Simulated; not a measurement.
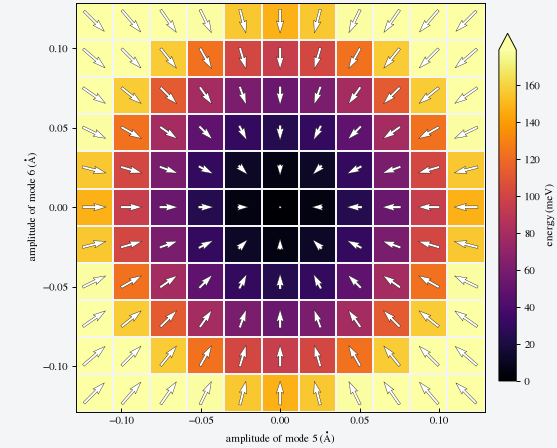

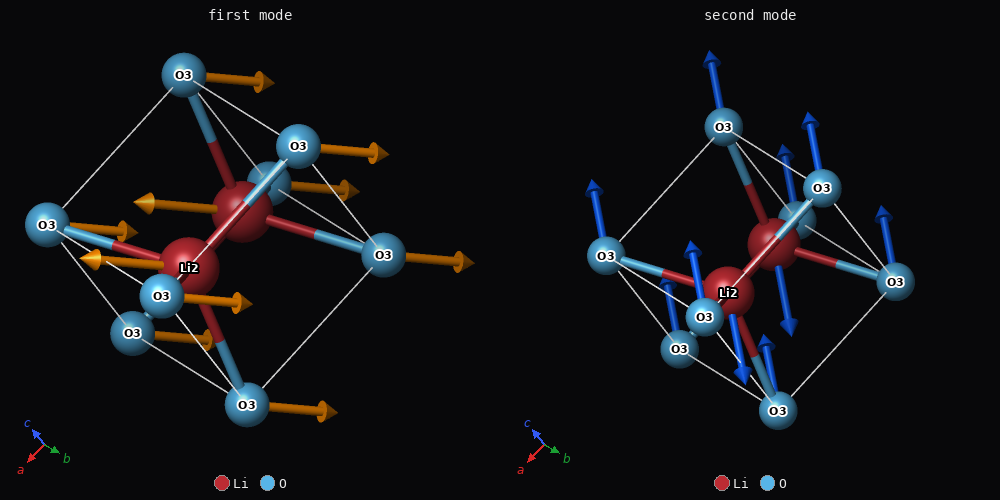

Energy landscape of Li₂O (Fm-3m, No. 225; 3 atoms in the cell). 
- The energy is mapped over two normal modes frozen in (zone-centre modes of the 3-atom cell of this scan).
- First axis: amplitude of mode 5 (479 cm⁻¹), largest displacement. Second axis: amplitude of mode 6 (479 cm⁻¹), largest displacement.
- Nothing is relaxed (the cell and all other modes fixed).
- The scan uses an 11 × 11 grid; 21 points were computed and 100 follow by symmetry.
- Points are written as (first, second).
- All energies are given in meV per cell relative to the lowest grid point.
- Level of theory: DFT LDA, scalar-relativistic, plane waves, PAW. Settings: cutoff 520 eV, k-mesh 10×10×10, gaussian smearing 0.05 eV, no spin polarisation.

The picture shows one coloured cell a grid point, arrows along the force (downhill), their lengths compressed, one colour for all values above the top of the scale. The second picture is the structure at the lowest point

> Where are the wells?

The lowest grid point is at (0.000 Å, 0.000 Å). No other kind of well shows on this grid. The highest grid point, (−0.117 Å, −0.117 Å), lies 332 meV above the lowest. The gap on the k-mesh is 5.0 eV at the lowest point and runs from 4.7 to 5.0 eV over the map.

Each point was launched as `dft run input.yaml --threads 1 --pin off --max-ram 2048MiB --backend cpu --events-out ev --progress --plain --runs-dir out`. Time for the 21 points that were run: 3.2 min on 1 thread of Arm Neoverse N1, with other jobs on the host.
